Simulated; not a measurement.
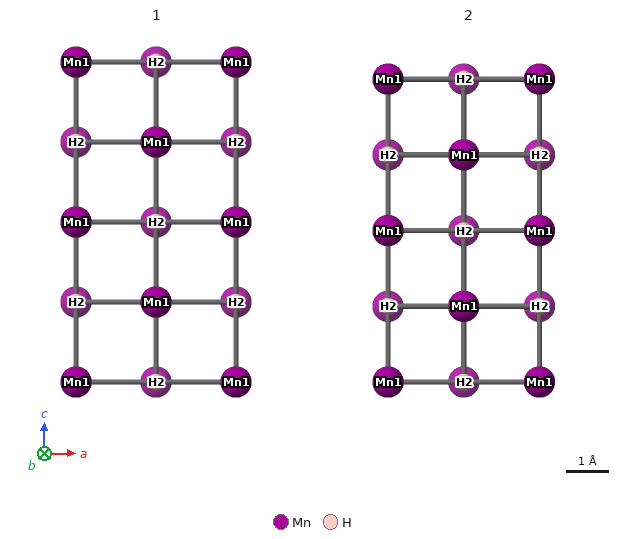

Two geometries of solid MnH (a generated structure, set up in Fm-3m) (coarse preliminary run), drawn at one scale. One is the start of a relaxation, the other its converged end. A ball-and-stick model of the conventional cell (4 times the calculation's cell), repeated 1 × 1 × 2 with one cell outlined, seen along the b axis. Lengths and directions refer to the drawn axes.

Method: DFT PBE, scalar-relativistic, plane waves, PAW. Settings: plane-wave cutoff 420 eV; k-point mesh 8 × 8 × 8; occupations gaussian; smearing width 0.1 eV; collinear spin; cell and atoms relaxed; force threshold 0.05 eV/Å; at most 60 steps.

> Which one is relaxed?

Structure 2 is the relaxed one. Case: Ti → Mn on all its sites, cell and atoms relaxed. After 3 accepted moves (5 points after the start) the energy has fallen by 0.224 eV per cell of the calculation. All forces vanish by symmetry, so only the cell relaxes. Pressure: −22.11 GPa at the start and −0.10 GPa at the end. The line search rejected the trial step at point 2 of the run, counted from 0. The SCF was repeated once at an unchanged geometry on a basis and grid sized afresh for the cell, which shifted the energy by 2.3 meV per cell of the calculation at most. The atoms keep their places relative to the cell (all moves are under 0.005 Å). The volume changes by −15.2 %, with a = b = c 3.895 → 3.688 Å (−5.3 %). Some distances before and after: Mn1–Mn1 2.755 → 2.608 Å, Mn1–H2 1.948 → 1.844 Å. The space group stays Fm-3m (No. 225). The program noted that the starting moments weren't kept. The run took roughly 9 core-seconds on a shared host.
